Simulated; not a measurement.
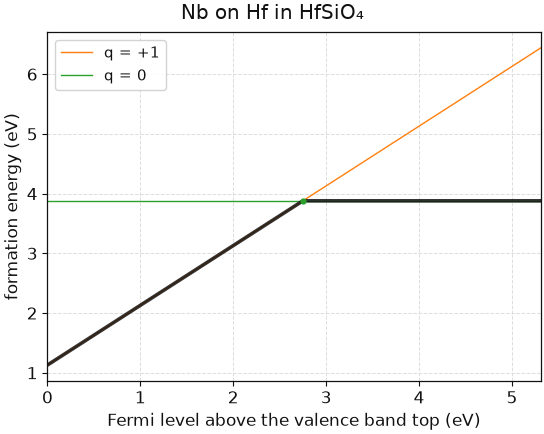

Calculation: plane-wave DFT with PAW datasets, no spin-orbit coupling: charge states of a defect in a supercell, each relaxed, energies with the Fermi level at the host's valence band top, point-charge and alignment terms added, levels over that top; states with a carrier in a band of the host get no energy and no level, and a charge is named only where none of them lies lower; host gap over the whole zone. Level: PBE.

```
                setting                   value
host atoms in supercell                      36
            wave cutoff                  420 eV
                 k mesh                   2×2×2
                k shift  (0, 0, 0) (mesh steps)
                xc grid                       2
      gaussian smearing                 0.02 eV
     start displacement                     0 Å
   electrons started on         no chosen atoms
               host gap                5.309 eV
```

Cell as given: a = 5.579 Å, b = 5.579 Å, c = 5.579 Å, α = 106.90°, β = 106.90°, γ = 114.76°; 12 atoms.

**Figure.** Formation energy of each charge state against the Fermi level for Nb on Hf in HfSiO₄. The thick line follows the lowest charge state; the axis spans the host's computed gap.

The stable charge changes at 2.75 eV (+1/0) above the valence band top. Of the charges run, the lowest is +1 at the valence band top, +1 at mid-gap and 0 at the conduction band bottom, 5.31 eV higher. With the Fermi level at mid-gap the formation energy is 3.8 eV against the elements' standard states.

Keep in mind: no random start, atoms held to the supercell's symmetry; small supercell.

Wall times with 36 atoms in the input: PBE single point, 2.9 s; PBE relaxation (2 runs), 20 to 38 s each. They ran on 8 threads of Arm Neoverse V2. Launch command: `dft run input.yaml --threads 8 --pin off --max-ram 16384MiB --backend cpu --events-out ev --progress --plain --runs-dir out`. Each time covers all that its run computed. The machines were shared, and the program was a development build.
